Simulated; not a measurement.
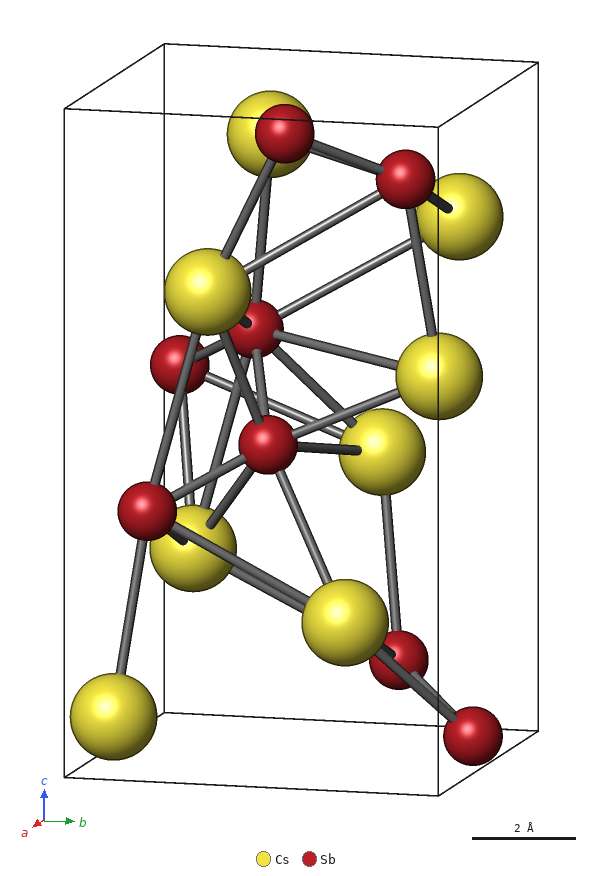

Ball-and-stick drawing of the structure, looking slightly off an axis. Atoms at the boundary of the conventional unit cell (the box) are drawn once for each face, edge or corner they touch. Cell: a = 7.33 Å, b = 7.56 Å, c = 13.24 Å, α = 90.00°, β = 90.00°, γ = 90.00°.

The model is a structure as deposited in the Crystallography Open Database, scaled to 99.2 % of the listed volume; its atoms and cell weren't optimised. The program was used for an electronic-structure calculation on it.

Characterise what is shown.

Answer. The solid is CsSb. The atoms follow space group P2_12_12_1 (No. 19); the Bravais lattice is primitive orthorhombic. Counting shared atoms by their share gives 8 Cs, 8 Sb, or 16 atoms.

Method used: DFT, PAW plane waves, r2SCAN. It ran with an energy cutoff of 500 eV, k-points about 0.24 Å⁻¹ apart, Methfessel-Paxton smearing of 0.01 eV, no spin polarisation.

What is the electronic character?

Answer. A semiconductor at this level, with a gap of 0.84 eV on the k-mesh.

How are the electrons shared out in a Bader analysis?

Answer. Cs +0.71 e; Sb -0.71 e.

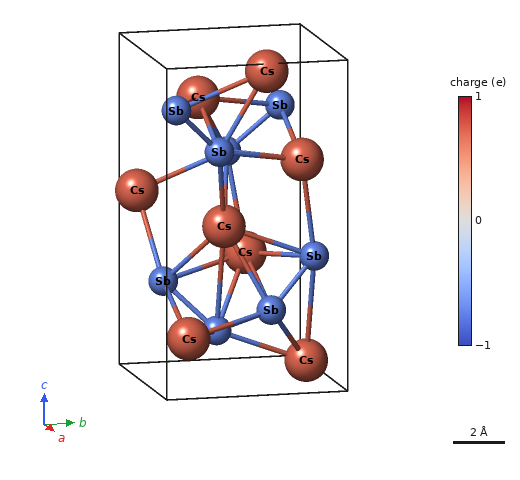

The atoms coloured by those charges. The run's cell of 16 atoms is drawn, so axes and origin can differ from the first picture.

Do the forces and the stress vanish for this geometry?

Answer. No. The largest force is 0.16 eV/Å, on Sb. The pressure is 0.9 GPa, so the cell would expand.

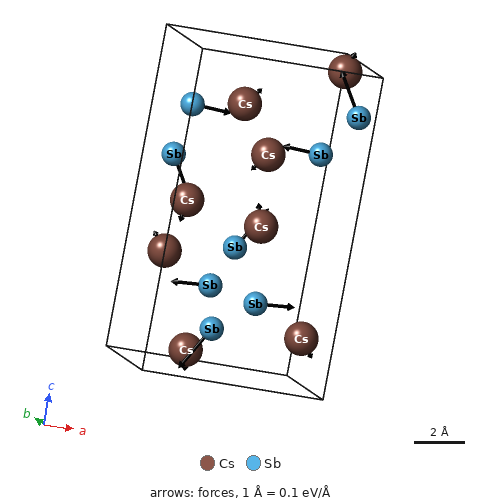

The forces as arrows. The run's cell of 16 atoms is drawn, so axes and origin can differ from the first picture.

The run behind this (16 atoms in its input) took 1.7 min (wall time) on 4 threads (processor not recorded). The program was a development build.
